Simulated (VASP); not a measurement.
# Run report: Ti2O, geometry relaxation (part 3 of 3)

Continued. System: Ti2O (P-3m1, 3 atoms in the cell). Method: Kohn-Sham DFT of a periodic cell, r2SCAN with D3(BJ), VASP PAW PBE potentials, recommended, no spin polarisation (VASP 6.6.1); cutoff 600 eV, 10×10×6 k-mesh, fermi-dirac of 0.05 eV. The structure derives from an entry of the Crystallography Open Database. It belongs to a series of runs on one base structure; here: dispersion = D3(BJ).

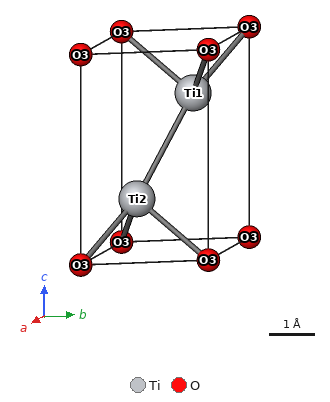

Fig. 1: The geometry at step 5 of the log (ball-and-stick view of the cell of the calculation, seen slightly off an axis; atoms are numbered from 1 in the order of the input).

**Parts of OUTCAR, continued**
```
 -----------------------------------------------------------------------------------
     -0.00000      1.69964      3.51059        -0.000000      0.000000      0.273644
      1.47194      0.84982      1.31619         0.000000     -0.000000     -0.273644
     -1.47194      2.54947      4.82679        -0.000000      0.000000      0.000000
 -----------------------------------------------------------------------------------
    total drift:                                0.000000      0.000000      0.000000

  FREE ENERGIE OF THE ION-ELECTRON SYSTEM (eV)
  ---------------------------------------------------
  free  energy   TOTEN  =       -38.5489596703 eV

  energy  without entropy=      -38.5411317583  energy(sigma->0) =      -38.54504571

[... ionic steps 4 to 7 ...]

--------------------------------------- Ionic step        8  -------------------------------------------

 number of electron      29.9999990 magnetization

------------------------ aborting loop because EDIFF is reached ----------------------------------------

 Edisp (eV)   -0.69159

 E8    (eV) :    -0.2471

  FORCE on cell =-STRESS in cart. coord.  units (eV):
  Direction    XX          YY          ZZ          XY          YZ          ZX
  --------------------------------------------------------------------------------------
  -------------------------------------------------------------------------------------
  Total      -0.01409    -0.01409    -0.06292     0.00000     0.00000     0.00000
  in kB      -0.62791    -0.62791    -2.80376     0.00000     0.00000     0.00000
  external pressure =       -1.35 kB  Pullay stress =        0.00 kB

 VOLUME and BASIS-vectors are now :
 -----------------------------------------------------------------------------
  energy-cutoff  :      600.00
  volume of cell :       35.95
      direct lattice vectors                 reciprocal lattice vectors
     2.938666864 -0.000000000 -0.000000000     0.340290358  0.196466730  0.000000000
    -1.469333432  2.544960158 -0.000000000     0.000000000  0.392933460  0.000000000
    -0.000000000  0.000000000  4.807406913     0.000000000  0.000000000  0.208012348

 POSITION                                       TOTAL-FORCE (eV/Angst)
 -----------------------------------------------------------------------------------
     -0.00000      1.69664      3.51033         0.000000      0.000000     -0.007102
      1.46933      0.84832      1.29707        -0.000000     -0.000000      0.007102
      0.00000     -0.00000     -0.00000        -0.000000     -0.000000      0.000000
 -----------------------------------------------------------------------------------
    total drift:                                0.000000      0.000000     -0.000000

  FREE ENERGIE OF THE ION-ELECTRON SYSTEM (eV)
  ---------------------------------------------------
  free  energy   TOTEN  =       -38.5543689002 eV

  energy  without entropy=      -38.5469245893  energy(sigma->0) =      -38.55064674

--------------------------------------- Ionic step        9  -------------------------------------------

 number of electron      29.9999990 magnetization

------------------------ aborting loop because EDIFF is reached ----------------------------------------

 Edisp (eV)   -0.69237

 E8    (eV) :    -0.2473

  FORCE on cell =-STRESS in cart. coord.  units (eV):
  Direction    XX          YY          ZZ          XY          YZ          ZX
  --------------------------------------------------------------------------------------
  -------------------------------------------------------------------------------------
  Total       0.01475     0.01475     0.03167     0.00000     0.00000     0.00000
  in kB       0.65818     0.65818     1.41300     0.00000     0.00000     0.00000
  external pressure =        0.91 kB  Pullay stress =        0.00 kB

 VOLUME and BASIS-vectors are now :
 -----------------------------------------------------------------------------
  energy-cutoff  :      600.00
  volume of cell :       35.91
      direct lattice vectors                 reciprocal lattice vectors
     2.938580418 -0.000000000 -0.000000000     0.340300369  0.196472510  0.000000000
    -1.469290209  2.544885293 -0.000000000     0.000000000  0.392945019  0.000000000
    -0.000000000  0.000000000  4.802334880     0.000000000  0.000000000  0.208232042

 POSITION                                       TOTAL-FORCE (eV/Angst)
 -----------------------------------------------------------------------------------
     -0.00000      1.69659      3.50664         0.000000     -0.000000     -0.003539
      1.46929      0.84830      1.29570        -0.000000      0.000000      0.003539
     -0.00000      0.00000      4.80233         0.000000      0.000000      0.000000
 -----------------------------------------------------------------------------------
    total drift:                               -0.000000      0.000000     -0.000000

  FREE ENERGIE OF THE ION-ELECTRON SYSTEM (eV)
  ---------------------------------------------------
  free  energy   TOTEN  =       -38.5543831242 eV

  energy  without entropy=      -38.5469638183  energy(sigma->0) =      -38.55067347

--------------------------------------- Ionic step       10  -------------------------------------------

 number of electron      29.9999990 magnetization

 Free energy of the ion-electron system (eV)
  ---------------------------------------------------
  ext. energy  EPLUGINS =         0.00000000
  ---------------------------------------------------
  free energy    TOTEN  =       -37.86230699 eV

  energy without entropy =      -37.85487865  energy(sigma->0) =      -37.85859282

 E-fermi :  10.1978     XC(G=0): -13.2117     alpha+bet :-17.7217

 val. band max:       10.1749130614   @ k =   0.1000   0.1000   0.0000
 cond. band min:      10.2023164610   @ k =   0.2000   0.0000   0.1667
 fundamental gap:      0.0274033996
 Fermi energy:        10.1978419607

 k-point     1 :       0.0000    0.0000    0.0000
  band No.  band energies     occupation
      1     -49.4539      2.00000
      2     -49.3174      2.00000
      3     -25.0966      2.00000
      4     -24.3845      2.00000
      5     -24.3845      2.00000
      6     -24.3163      2.00000
      7     -24.2956      2.00000
      8     -24.2956      2.00000
      9     -12.3517      2.00000
     10       2.0867      2.00000
     11       3.7972      2.00000
     12       3.7972      2.00000
     13       6.0685      2.00000
     14       9.8196      1.99896
     15      10.4106      0.02796
     16      10.7742      0.00002
     17      10.7743      0.00002
     18      11.3254      0.00000
     19      11.3255      0.00000

 k-point     2 :       0.1000    0.0000    0.0000
  band No.  band energies     occupation
      1     -49.4434      2.00000
      2     -49.3130      2.00000
      3     -25.0674      2.00000
      4     -24.4446      2.00000
      5     -24.4018      2.00000
      6     -24.3520      2.00000
      7     -24.3136      2.00000
      8     -24.3007      2.00000
      9     -12.3038      2.00000
     10       2.1915      2.00000
     11       3.4103      2.00000
     12       3.7573      2.00000
     13       6.4204      2.00000
     14       9.3097      2.00000
     15      10.4827      0.00669
     16      10.8742      0.00000
     17      10.9420      0.00000
     18      11.2249      0.00000
     19      11.3481      0.00000

 k-point     3 :       0.2000    0.0000    0.0000
  band No.  band energies     occupation
      1     -49.4154      2.00000
      2     -49.3021      2.00000
      3     -24.9871      2.00000
      4     -24.5897      2.00000
      5     -24.4877      2.00000
      6     -24.4440      2.00000
      7     -24.3300      2.00000
      8     -24.3166      2.00000
      9     -12.1843      2.00000
     10       2.4302      2.00000
     11       2.6848      2.00000
     12       3.6457      2.00000
     13       7.0638      2.00000
     14       8.7431      2.00000
     15      10.0118      1.95270
     16      11.0276      0.00000
     17      11.1249      0.00000
     18      11.6122      0.00000
     19      11.7306      0.00000

 k-point     4 :       0.3000    0.0000    0.0000
  band No.  band energies     occupation
      1     -49.3784      2.00000
      2     -49.2907      2.00000
      3     -24.8796      2.00000
      4     -24.7705      2.00000
      5     -24.6338      2.00000
      6     -24.4929      2.00000
      7     -24.3704      2.00000
      8     -24.3391      2.00000
      9     -12.0480      2.00000
     10       2.0227      2.00000
     11       2.6519      2.00000
     12       3.4971      2.00000
     13       7.5131      2.00000
     14       8.4971      2.00000
     15       9.5564      1.99999
     16      11.3420      0.00000
     17      11.3660      0.00000
     18      12.1686      0.00000
     19      12.2974      0.00000

 k-point     5 :       0.4000   -0.0000    0.0000
  band No.  band energies     occupation
      1     -49.3445      2.00000
      2     -49.2853      2.00000
      3     -24.9203      2.00000
      4     -24.8146      2.00000
      5     -24.6930      2.00000
      6     -24.5308      2.00000
      7     -24.4302      2.00000
      8     -24.3587      2.00000
      9     -11.9468      2.00000
     10       1.5903      2.00000
     11       2.7564      2.00000
     12       3.3715      2.00000
     13       7.5146      2.00000
     14       8.5740      2.00000
     15       9.4483      2.00000
     16      11.3654      0.00000
     17      11.8187      0.00000
     18      12.9031      0.00000
     19      12.9402      0.00000

 [... the levels of 18 k-points are left out ...]

 k-point    24 :       0.5000   -0.0000    0.1667
  band No.  band energies     occupation
      1     -49.3270      2.00000
      2     -49.2877      2.00000
      3     -24.9979      2.00000
      4     -24.8551      2.00000
      5     -24.6249      2.00000
      6     -24.5350      2.00000
      7     -24.4547      2.00000
      8     -24.3766      2.00000
      9     -11.9133      2.00000
     10       1.4432      2.00000
     11       2.7736      2.00000
     12       3.3409      2.00000
     13       7.6145      2.00000
     14       8.6839      2.00000
     15       9.4079      2.00000
     16      11.0263      0.00000
     17      11.7999      0.00000
     18      13.0836      0.00000
     19      13.1394      0.00000

 [... further k-points ...]

------------------------ aborting loop because EDIFF is reached ----------------------------------------

 Edisp (eV)   -0.69208

 E8    (eV) :    -0.2472

  FORCE on cell =-STRESS in cart. coord.  units (eV):
  Direction    XX          YY          ZZ          XY          YZ          ZX
  --------------------------------------------------------------------------------------
  -------------------------------------------------------------------------------------
  Total       0.00578     0.00578    -0.00081    -0.00000     0.00000     0.00000
  in kB       0.25769     0.25769    -0.03607    -0.00000     0.00000     0.00000
  external pressure =        0.16 kB  Pullay stress =        0.00 kB

 VOLUME and BASIS-vectors are now :
 -----------------------------------------------------------------------------
  energy-cutoff  :      600.00
  volume of cell :       35.93
      direct lattice vectors                 reciprocal lattice vectors
     2.938612255 -0.000000000 -0.000000000     0.340296682  0.196470381  0.000000000
    -1.469306127  2.544912865 -0.000000000     0.000000000  0.392940762  0.000000000
    -0.000000000  0.000000000  4.804202817     0.000000000  0.000000000  0.208151079

 POSITION                                       TOTAL-FORCE (eV/Angst)
 -----------------------------------------------------------------------------------
     -0.00000      1.69661      3.50800         0.000000     -0.000000     -0.004876
      1.46931      0.84830      1.29621        -0.000000      0.000000      0.004876
      0.00000     -0.00000     -0.00000        -0.000000      0.000000      0.000000
 -----------------------------------------------------------------------------------
    total drift:                                0.000000     -0.000000     -0.000000

  FREE ENERGIE OF THE ION-ELECTRON SYSTEM (eV)
  ---------------------------------------------------
  free  energy   TOTEN  =       -38.5543904230 eV

  energy  without entropy=      -38.5469620839  energy(sigma->0) =      -38.55067625

 reached required accuracy - stopping structural energy minimisation
```

**CONTCAR**
```
Ti2O
   1.00000000000000
     2.9386122548919773   -0.0000000000000000   -0.0000000000000000
    -1.4693061274459887    2.5449128646002714   -0.0000000000000000
    -0.0000000000000000    0.0000000000000000    4.8042028174492009
  Ti              O
     2     1
Direct
     0.3333333332999970    0.6666666667000030    0.7301934249830675
     0.6666666667000030    0.3333333332999970    0.2698065750169324
     0.0000000000000000    0.0000000000000000    0.0000000000000000

  0.00000000E+00  0.00000000E+00  0.00000000E+00
  0.00000000E+00  0.00000000E+00  0.00000000E+00
  0.00000000E+00  0.00000000E+00  0.00000000E+00
```

**Trajectory as extended XYZ (Å, eV, eV/Å), 10 frames, from step=0 to step=9**
```
3
Lattice="2.9194 0.0000 0.0000 -1.4597 2.5283 0.0000 0.0000 0.0000 4.7130" Properties=species:S:1:pos:R:3:forces:R:3 step=0 energy=-38.48440
Ti    0.0000    1.6855    3.3993    0.0000   0.0000   0.9974
Ti    1.4597    0.8428    1.3137    0.0000   0.0000  -0.9974
O     0.0000    0.0000    0.0000    0.0000   0.0000   0.0000
3
Lattice="2.9619 -0.0000 0.0000 -1.4809 2.5651 -0.0000 0.0000 0.0000 4.9106" Properties=species:S:1:pos:R:3:forces:R:3 step=1 energy=-38.51765
Ti    0.0000    1.7100    3.5919    0.0000   0.0000  -0.1133
Ti    1.4809    0.8550    1.3186    0.0000   0.0000   0.1133
O     0.0000    0.0000    0.0000    0.0000   0.0000   0.0000
3
Lattice="2.9439 -0.0000 0.0000 -1.4719 2.5495 -0.0000 0.0000 0.0000 4.8268" Properties=species:S:1:pos:R:3:forces:R:3 step=2 energy=-38.54896
Ti    0.0000    1.6996    3.5106    0.0000   0.0000   0.2736
Ti    1.4719    0.8498    1.3162    0.0000   0.0000  -0.2736
O    -1.4719    2.5495    4.8268    0.0000   0.0000   0.0000
3
Lattice="2.9434 -0.0000 0.0000 -1.4717 2.5490 -0.0000 0.0000 0.0000 4.8245" Properties=species:S:1:pos:R:3:forces:R:3 step=3 energy=-38.54897
Ti    0.0000    1.6994    3.5084    0.0000   0.0000   0.2855
Ti    1.4717    0.8497    1.3161    0.0000   0.0000  -0.2855
O     0.0000    0.0000    0.0000    0.0000   0.0000   0.0000
3
Lattice="2.9283 -0.0000 -0.0000 -1.4642 2.5360 -0.0000 -0.0000 0.0000 4.8109" Properties=species:S:1:pos:R:3:forces:R:3 step=4 energy=-38.55303
Ti    0.0000    1.6907    3.5137    0.0000   0.0000  -0.0606
Ti    1.4642    0.8453    1.2972    0.0000   0.0000   0.0606
O    -1.4642    2.5360    4.8109    0.0000   0.0000   0.0000
3
Lattice="2.9327 -0.0000 -0.0000 -1.4664 2.5398 -0.0000 -0.0000 0.0000 4.8149" Properties=species:S:1:pos:R:3:forces:R:3 step=5 energy=-38.55389
Ti    0.0000    1.6932    3.5121    0.0000   0.0000   0.0423
Ti    1.4664    0.8466    1.3027    0.0000   0.0000  -0.0423
O     0.0000    0.0000    0.0000    0.0000   0.0000   0.0000
3
Lattice="2.9373 -0.0000 -0.0000 -1.4687 2.5438 -0.0000 -0.0000 0.0000 4.8091" Properties=species:S:1:pos:R:3:forces:R:3 step=6 energy=-38.55435
Ti    0.0000    1.6959    3.5107    0.0000   0.0000   0.0040
Ti    1.4687    0.8479    1.2984    0.0000   0.0000  -0.0040
O     0.0000    0.0000    0.0000    0.0000   0.0000   0.0000
3
Lattice="2.9387 -0.0000 -0.0000 -1.4693 2.5450 -0.0000 -0.0000 0.0000 4.8074" Properties=species:S:1:pos:R:3:forces:R:3 step=7 energy=-38.55437
Ti    0.0000    1.6966    3.5103    0.0000   0.0000  -0.0071
Ti    1.4693    0.8483    1.2971    0.0000   0.0000   0.0071
O     0.0000    0.0000    0.0000    0.0000   0.0000   0.0000
3
Lattice="2.9386 -0.0000 -0.0000 -1.4693 2.5449 -0.0000 -0.0000 0.0000 4.8023" Properties=species:S:1:pos:R:3:forces:R:3 step=8 energy=-38.55438
Ti    0.0000    1.6966    3.5066    0.0000   0.0000  -0.0035
Ti    1.4693    0.8483    1.2957    0.0000   0.0000   0.0035
O     0.0000    0.0000    4.8023    0.0000   0.0000   0.0000
3
Lattice="2.9386 -0.0000 -0.0000 -1.4693 2.5449 -0.0000 -0.0000 0.0000 4.8042" Properties=species:S:1:pos:R:3:forces:R:3 step=9 energy=-38.55439
Ti    0.0000    1.6966    3.5080    0.0000   0.0000  -0.0049
Ti    1.4693    0.8483    1.2962    0.0000   0.0000   0.0049
O     0.0000    0.0000    0.0000    0.0000   0.0000   0.0000
```

The run was set up as follows.

**INCAR**
```
SYSTEM = Ti2O
  ALGO = Normal
  EDIFF = 1E-7
  EDIFFG = -0.01
  ENCUT = 600
  IBRION = 2
  ISIF = 3
  ISMEAR = -1
  IVDW = 12
  LASPH = .True.
  LCHARG = .False.
  LMIXTAU = .True.
  LREAL = .False.
  LWAVE = .False.
  METAGGA = R2SCAN
  NELM = 80
  NSW = 60
  PREC = Accurate
  SIGMA = 0.05
  VDW_A1 = 0.49484001
  VDW_A2 = 5.73083694
  VDW_S6 = 1.0
  VDW_S8 = 0.78981345
```

**KPOINTS**
```
k-points
0
Gamma
  10 10 6
  0 0 0
```

**POSCAR**
```
Ti2O
1.0
    2.9194000000      0.0000000000      0.0000000000
   -1.4597000000      2.5282745638      0.0000000000
    0.0000000000      0.0000000000      4.7130000000
Ti O
2 1
Direct
    0.3333333333      0.6666666667      0.7212600000
    0.6666666667      0.3333333333      0.2787400000
    0.0000000000      0.0000000000      0.0000000000
```

Launched with:
```bash
cat potpaw_PBE.64/Ti_sv/POTCAR potpaw_PBE.64/O/POTCAR > POTCAR
mpirun -np 1 vasp_std > vasp.out
```

**Results in brief**

```tsv
quantity	value
outcome	converged
space group (tolerance 0.01 Å)	P-3m1 (164)
electrons treated	30
free energy	−38.5544 eV
dispersion energy	−0.6921 eV
Fermi energy	10.198 eV
gap on the k-point mesh	none (metallic)
pressure	0.02 GPa
final volume	35.93 Å³
largest force (length of the vector) at the end	0.005 eV/Å
final cell	a = 2.939 Å, b = 2.939 Å, c = 4.804 Å, α = 90.00°, β = 90.00°, γ = 120.00°
hardware	1 thread of AMD EPYC (Zen 3), 64 GiB of memory available, shared host
```
